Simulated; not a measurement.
## Two runs on NiSi

System: NiSi (Pmmn, 4 atoms in the cell).
Method of run A: DFT, PBE, PAW with the program's default frozen-core files, scalar-relativistic, no spin polarisation.

The structure derives from an entry of the Crystallography Open Database. Its volume is 0.74 times that of the source entry. Text and figures count atoms from 1; the logs count them from 0 in places.

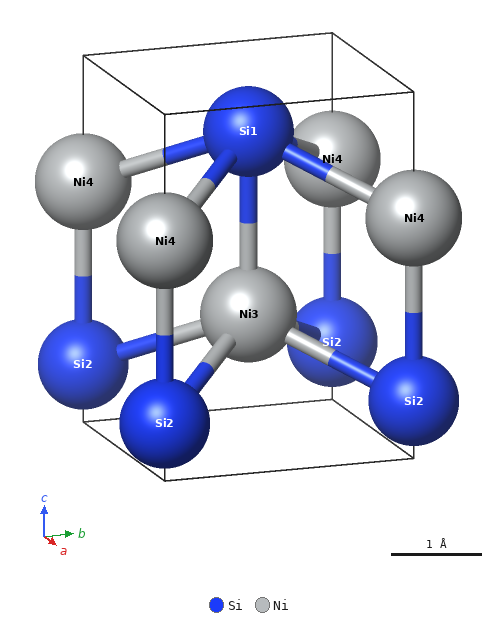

**Figure 1.** The input geometry (ball-and-stick view of the cell of the calculation, seen slightly off an axis; atoms are numbered from 1 in the order of the input). Near neighbours in the crystal (not all of them lie inside the picture): Si has 6 Ni at 2.12 to 2.17 Å and 4 Si at 2.42 Å; Ni has 6 Si at 2.12 to 2.17 Å.

Input, run A:
```yaml
crystal:
  lattice:
    - [2.73759041, 0.0, 0.0]
    - [0.0, 2.9608943994, 0.0]
    - [0.0, 0.0, 4.249143508]
  atoms:
    - { symbol: Si, position: [0.5, 0.5, 0.8423] }
    - { symbol: Si, position: [0.0, 0.0, 0.1577] }
    - { symbol: Ni, position: [0.5, 0.5, 0.34422] }
    - { symbol: Ni, position: [0.0, 0.0, 0.65578] }
kpoints:
  mp_grid: { grid: [11, 10, 7] }
scf:
  occupations: { method: fermi_dirac, width: 0.08 }
  lower_state_search: "off"
hamiltonian:
  xc: pbe
  pseudopotentials: { kind: paw }
output:
  forces: true
  stress: true
  eigenvalues: true
  write_density: true
  write_potential: true
  elf: true
  volumetric_format: npy
```

Command:
```bash
dft run input.yaml --threads 2 --pin off --max-ram 6144MiB --backend cpu --events-out ev --progress --plain --runs-dir out
```

Hardware: 2 threads of Arm Neoverse N1, 54 GiB of memory available, shared host.

Output, shortened to warnings, some set-up lines, iterations and results (run A):
```
Basis set: ecut = 420 eV, 671 PW (Γ), exchange–correlation on 40×40×60 points (8 copies of the dense FFT grid, shifted against one another)
Symmetry: 8 space group operations
k-points: 144 of 770
Initial density: superposition of atomic densities (neutral atoms: chi_scale 0, normalization atom), corrected by the library's trained network
[...]
SCF iter   1: F=—  HF=-12949.607589 eV  |F-HF|=—  |Δ(HF+E_count)|=         —  Δρ=1.15e-2  dr2=3.60e-2  ethr=1.77e-3  ⟨swp⟩=5.7  Hψ=16764  notcnv=0
SCF iter   2: F=—  HF=-12949.602734 eV  |F-HF|=—  |Δ(HF+E_count)|=   4.86e-3  Δρ=4.22e-3  dr2=6.35e-3  ethr=8.18e-5  ⟨swp⟩=1.9  Hψ=6053  notcnv=0  defer=3
SCF iter   3: F=—  HF=-12949.601477 eV  |F-HF|=—  |Δ(HF+E_count)|=   1.26e-3  Δρ=1.90e-3  dr2=1.48e-3  ethr=1.44e-5  ⟨swp⟩=2.2  Hψ=6595  notcnv=0  defer=3
SCF iter   4: F=—  HF=-12949.601171 eV  |F-HF|=—  |Δ(HF+E_count)|=   3.06e-4  Δρ=5.03e-4  dr2=7.27e-5  ethr=3.37e-6  ⟨swp⟩=2.4  Hψ=5556  notcnv=0  defer=3
SCF iter   5: F=—  HF=-12949.601148 eV  |F-HF|=—  |Δ(HF+E_count)|=   2.27e-5  Δρ=7.71e-5  dr2=1.41e-6  ethr=1.65e-7  ⟨swp⟩=2.0  Hψ=5679  notcnv=0  defer=3
SCF iter   6: F=—  HF=-12949.601149 eV  |F-HF|=—  |Δ(HF+E_count)|=   5.28e-7  Δρ=5.28e-5  dr2=8.51e-7  ethr=3.21e-9  ⟨swp⟩=2.0  Hψ=6632  notcnv=0  defer=3
SCF iter   7: F=-12949.601148 eV  HF=-12949.601148 eV  |F-HF|=2.06e-8  |Δ(HF+E_count)|=   1.51e-7  Δρ=5.96e-6  dr2=1.76e-8  ethr=2.27e-10  ⟨swp⟩=8.0  Hψ=27656  notcnv=0
SCF 1 converged in 7 iterations: F = -12949.601148 eV  dr2 = 1.76e-8
SCF converged after 7 iterations
Free energy (F): -12949.601148 eV
Harris-Foulkes:  -12949.601148 eV  (|F-HF|=2.06e-8)
Internal energy: -12949.584530 eV  (E = F + TS)
E sigma→0 (E₀):  -12949.592839 eV
Entropy (-TS):   -0.016619 eV (-4.155 meV/atom)
Fermi energy:    22.522003 eV
--- Per-component energies (eV) ---
  E_band       = -374.472982
  E_kinetic    = 691.124580
  E_local      = -8095.305785  (includes V_loc(G=0)·N_el)
  E_nonlocal   = 1322.856736
  E_hartree    = 3548.155699
  E_xc         = -298.781750
  E_vxc        = -337.316944  (∫ρ·V_xc dr)
  E_paw        = -4284.010717  (= ΣΔE_a)
  E_vpaw       = -1052.135093  (= ΣTr[D̂ρ^β])
  E_aug_tail   = 0.001060  (compensation charges beyond the density's cutoff)
  E_ewald      = -5833.624354
  E_smearing   = -0.016619  (= −TS)
  E_closure    = 0.000000  (closes the sum)
  Σ components = -12949.601148   (vs F -12949.601148, Δ=0.00e0)
--- Forces (eV/Å), atoms counted from 1 ---
  atom   1  Si     0.00000000     0.00000000     1.09015948
  atom   2  Si     0.00000000     0.00000000    -1.09015948
  atom   3  Ni     0.00000000     0.00000000     0.85652923
  atom   4  Ni     0.00000000     0.00000000    -0.85652923
  max |Σ_I F_I| component: 1.11e-16 eV/Å
--- Stress (GPa, compression-positive) ---
       95.352518       0.000000       0.000000
        0.000000     106.313812       0.000000
        0.000000       0.000000     135.477891
  P = ⅓ Tr σ = 112.3814 GPa (1123.814 kbar)
```

For run B the input was changed thus:
```diff
-    - { symbol: Ni, position: [0.5, 0.5, 0.34422] }
-    - { symbol: Ni, position: [0.0, 0.0, 0.65578] }
+    - { symbol: Ni, position: [0.5, 0.5, 0.34422], spin: 0.375 }
+    - { symbol: Ni, position: [0.0, 0.0, 0.65578], spin: 0.375 }
+magnetization:
+  spin_polarized: true
```

How does run B compare with run A?

The energy is the same within 0.01 meV per atom. With spin allowed, the absolute moment of the cell comes to 0.00 μB. The SCF takes 16 iterations against 7. On the same kind of shared host run B took about 3.4 times as long. The two runs start from different initial densities, which also moves the count.

Output, shortened to warnings, some set-up lines, iterations and results (run B):
```
WARN: the starting moments were not kept: the SCF closed with an absolute magnetisation of 1.2e-6 μB, where they sum to 0.75 μB in size (2 sites). That is at most 0.1 of that sum. Measured as dr2_m measures the in/out step, that magnetisation stands 3.5e-13 eV from none, at or under the dr2_threshold of 1.0e-7 eV: it is no larger than a step whose dr2_m would equal this threshold. The system may …
Basis set: ecut = 420 eV, 671 PW (Γ), exchange–correlation on 40×40×60 points (8 copies of the dense FFT grid, shifted against one another)
Symmetry: 8 space group operations
k-points: 144 of 770
Initial density: superposition of atomic densities (chi_scale 0.1, normalization cell)
[...]
SCF iter   1: F=—  HF=-12949.921027 eV  |F-HF|=—  |Δ(HF+E_count)|=         —  Δρ=5.24e-2 (↑3.37e-2 ↓5.24e-2)  dr2=9.24e-1  dr2_m=3.49e-1  M=0.076 μB ∫|m|=0.162 μB  β_m=0.30  …
SCF iter   2: F=—  HF=-12949.768856 eV  |F-HF|=—  |Δ(HF+E_count)|=   1.52e-1  Δρ=3.46e-2 (↑3.06e-2 ↓3.46e-2)  dr2=4.69e-1  dr2_m=2.00e-1  M=0.057 μB ∫|m|=0.130 μB  β_m=0.30  …
SCF iter   3: F=—  HF=-12949.620164 eV  |F-HF|=—  |Δ(HF+E_count)|=   1.49e-1  Δρ=2.36e-2 (↑1.78e-2 ↓2.36e-2)  dr2=1.09e-1  dr2_m=1.15e-1  M=0.044 μB ∫|m|=0.104 μB  β_m=0.30  …
SCF iter   4: F=—  HF=-12949.589003 eV  |F-HF|=—  |Δ(HF+E_count)|=   3.12e-2  Δρ=1.57e-2 (↑1.57e-2 ↓1.40e-2)  dr2=3.42e-3  dr2_m=6.67e-2  M=0.033 μB ∫|m|=0.083 μB  β_m=0.30  …
SCF iter   5: F=—  HF=-12949.595137 eV  |F-HF|=—  |Δ(HF+E_count)|=   6.13e-3  Δρ=1.17e-2 (↑1.17e-2 ↓1.05e-2)  dr2=4.45e-4  dr2_m=3.88e-2  M=0.025 μB ∫|m|=0.067 μB  β_m=0.30  …
[... 7 lines ...]
SCF iter  13: F=—  HF=-12949.601149 eV  |F-HF|=—  |Δ(HF+E_count)|=   6.95e-7  Δρ=6.18e-5 (↑6.18e-5 ↓4.57e-5)  dr2=2.29e-6  dr2_m=4.10e-8  M=-0.000 μB ∫|m|=0.000 μB  β_m=0.67  …
SCF iter  14: F=-12949.601148 eV  HF=-12949.601148 eV  |F-HF|=1.78e-10  |Δ(HF+E_count)|=   3.32e-7  Δρ=3.96e-6 (↑3.96e-6 ↓2.48e-6)  dr2=2.19e-9  dr2_m=2.74e-9  M=-0.000 μB …
SCF iter  15: F=-12949.601148 eV  HF=-12949.601148 eV  |F-HF|=8.00e-11  |Δ(HF+E_count)|=   5.04e-9  Δρ=5.83e-7 (↑5.83e-7 ↓5.38e-7)  dr2=4.04e-11  dr2_m=9.28e-11  M=-0.000 μB …
SCF iter  16: F=-12949.601148 eV  HF=-12949.601148 eV  |F-HF|=5.46e-12  |Δ(HF+E_count)|=  1.44e-10  Δρ=9.77e-8 (↑6.42e-8 ↓9.77e-8)  dr2=7.54e-12  dr2_m=9.50e-13  M=0.000 μB …
SCF 1 converged in 16 iterations: F = -12949.601148 eV  dr2 = 7.54e-12
SCF converged after 16 iterations
Magnetization: 0.0000 μB (22.0000 up, 22.0000 down)
Absolute magnetization: 0.0000 μB (∫|ρ↑−ρ↓|, with the PAW one-centre terms)
Spin contamination: 0.0000 ħ² per cell (⟨S²⟩ above its minimum at these occupations)
Per-site moments (μB) at R_I (Å): [(-5.536175447277069e-8, 0.8730205268666643), (-5.536175411888693e-8, 0.8730205268666641), (1.5716205526860495e-7, 0.8730205268666643), (1.571620547905471e-7, 0.8730205268666641)]
Free energy (F): -12949.601148 eV
Harris-Foulkes:  -12949.601148 eV  (|F-HF|=5.46e-12)
Internal energy: -12949.584530 eV  (E = F + TS)
E sigma→0 (E₀):  -12949.592839 eV
Entropy (-TS):   -0.016619 eV (-4.155 meV/atom)
Fermi energy:    22.522028 eV
--- Per-component energies (eV) ---
  E_band       = -374.470901
  E_kinetic    = 691.125145
  E_local      = -8095.291531  (includes V_loc(G=0)·N_el)
  E_nonlocal   = 1322.853723
  E_hartree    = 3548.143250
  E_xc         = -298.782235
  E_vxc        = -337.317562  (∫ρ·V_xc dr)
  E_paw        = -4284.009588  (= ΣΔE_a)
  E_vpaw       = -1052.128000  (= ΣTr[D̂ρ^β])
  E_aug_tail   = 0.001060  (compensation charges beyond the density's cutoff)
  E_ewald      = -5833.624354
  E_smearing   = -0.016619  (= −TS)
  E_closure    = -0.000000  (closes the sum)
  Σ components = -12949.601148   (vs F -12949.601148, Δ=0.00e0)
--- Forces (eV/Å), atoms counted from 1 ---
  atom   1  Si     0.00000000     0.00000000     1.09023834
  atom   2  Si     0.00000000     0.00000000    -1.09023834
  atom   3  Ni     0.00000000     0.00000000     0.85638934
  atom   4  Ni     0.00000000     0.00000000    -0.85638934
  max |Σ_I F_I| component: 1.11e-16 eV/Å
--- Stress (GPa, compression-positive) ---
       95.352340       0.000000       0.000000
        0.000000     106.313581       0.000000
        0.000000       0.000000     135.477521
  P = ⅓ Tr σ = 112.3811 GPa (1123.811 kbar)
```

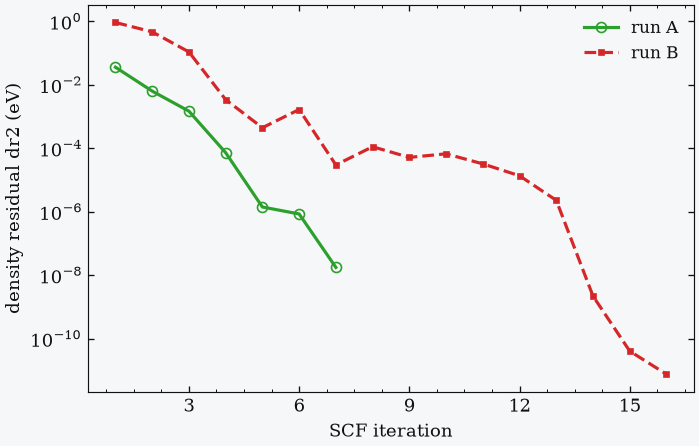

**Figure 2.** Convergence of the two runs: density residual dr2 against the SCF iteration. Run A takes 7 iterations in all, and run B takes 16.

The two runs side by side:

```tsv
quantity	run A	run B
outcome	converged	converged
free energy per atom (eV)	−3237.4003	−3237.4003
energy per atom, smearing taken to zero (eV)	−3237.3982	−3237.3982
pressure (GPa)	112.38	112.38
largest force (eV/Å)	1.090	1.090
SCF iterations	7	16
irreducible k-points	144	144
plane waves at Γ	671	671
net moment of the cell (μB)	–	0.00
absolute moment of the cell (μB)	–	0.00
wall time (shared host)	9.9 s	33 s
```

For both runs: The cell is under a pressure of 112 GPa at this level, so it is not at its volume of zero pressure. For run A: The run has no spin polarisation, so a magnetic state may lie lower. For run B: Warnings: starting moments were lost or changed.
